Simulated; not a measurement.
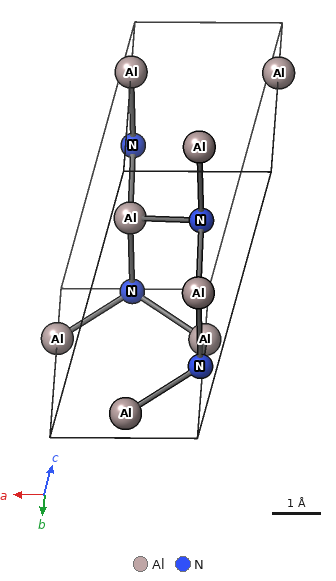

Lattice vibrations of solid AlN, at the zone centre of a doubled cell. The picture is a ball-and-stick view of the cell of the calculation, seen from a free direction.

Theory: DFT PBE, scalar-relativistic, plane waves, PAW.

Input
```yaml
crystal:
  lattice:
    - [-3.1302395625, 0.0, 0.0]
    - [0.0, 5.4217339621, 0.0]
    - [1.5651197812, -2.710866981, -5.0179796543]
  atoms:
    - { symbol: Al, position: [0.9991356412, 0.3324689746, 0.9982712825] }
    - { symbol: Al, position: [0.4991356412, 0.8324689746, 0.9982712825] }
    - { symbol: Al, position: [0.2491356413, 0.9158023079, 0.4982712825] }
    - { symbol: Al, position: [0.7491356412, 0.4158023079, 0.4982712825] }
    - { symbol: "N", position: [0.8083643588, 0.1416976921, 0.6167287175] }
    - { symbol: "N", position: [0.3083643588, 0.6416976921, 0.6167287175] }
    - { symbol: "N", position: [0.0583643587, 0.7250310254, 0.1167287175] }
    - { symbol: "N", position: [0.5583643588, 0.2250310254, 0.1167287175] }
basis:
  ecutwfc: 420
kpoints:
  mp_grid: { grid: [8, 8, 8] }
hamiltonian:
  xc: pbe
scf:
  occupations: { method: gaussian, width: 0.05 }
output:
  eigenvalues: true
phonons:
  method: fd
  supercell: [1, 1, 1]
  amplitude: 0.02
  eigenvectors: true
  dielectric: false
```

Run as
```bash
dft run input.yaml --threads 2 --pin off --max-ram 5120MiB --backend cpu --events-out ev --progress --plain --runs-dir out
```

Frequencies are those without the non-analytic (LO–TO) term.

### Give the spectrum at this point.

The calculation's cell holds 8 atoms, so there are 21 modes besides the translations, in 12 levels. No level is unstable.

```json
{"level": "1", "degeneracy": "2", "frequency (cm⁻¹)": "236", "origin": "zone centre"}
{"level": "2", "degeneracy": "2", "frequency (cm⁻¹)": "266", "origin": "zone boundary"}
{"level": "3", "degeneracy": "2", "frequency (cm⁻¹)": "293", "origin": "zone boundary"}
{"level": "4", "degeneracy": "1", "frequency (cm⁻¹)": "536", "origin": "zone centre"}
{"level": "5", "degeneracy": "2", "frequency (cm⁻¹)": "555", "origin": "zone boundary"}
{"level": "6", "degeneracy": "1", "frequency (cm⁻¹)": "594", "origin": "zone centre"}
{"level": "7", "degeneracy": "2", "frequency (cm⁻¹)": "635", "origin": "zone centre"}
{"level": "8", "degeneracy": "2", "frequency (cm⁻¹)": "643", "origin": "zone boundary"}
{"level": "9", "degeneracy": "2", "frequency (cm⁻¹)": "648", "origin": "zone centre"}
{"level": "10", "degeneracy": "2", "frequency (cm⁻¹)": "652", "origin": "zone boundary"}
{"level": "11", "degeneracy": "1", "frequency (cm⁻¹)": "705", "origin": "zone centre"}
{"level": "12", "degeneracy": "2", "frequency (cm⁻¹)": "708", "origin": "zone boundary"}
```

The modes drawn as arrows (one member of each degenerate set), 6 of the levels:

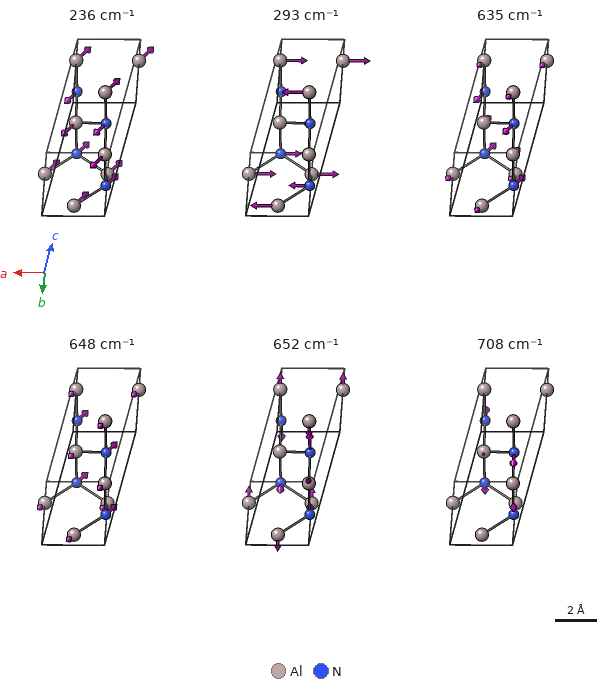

Timing: a run of the PBE phonon calculation behind this took 2 min of wall time on 2 threads of Arm Neoverse V1, with a peak memory of 0.71 GiB. The host was shared with other jobs. The program was a development build.
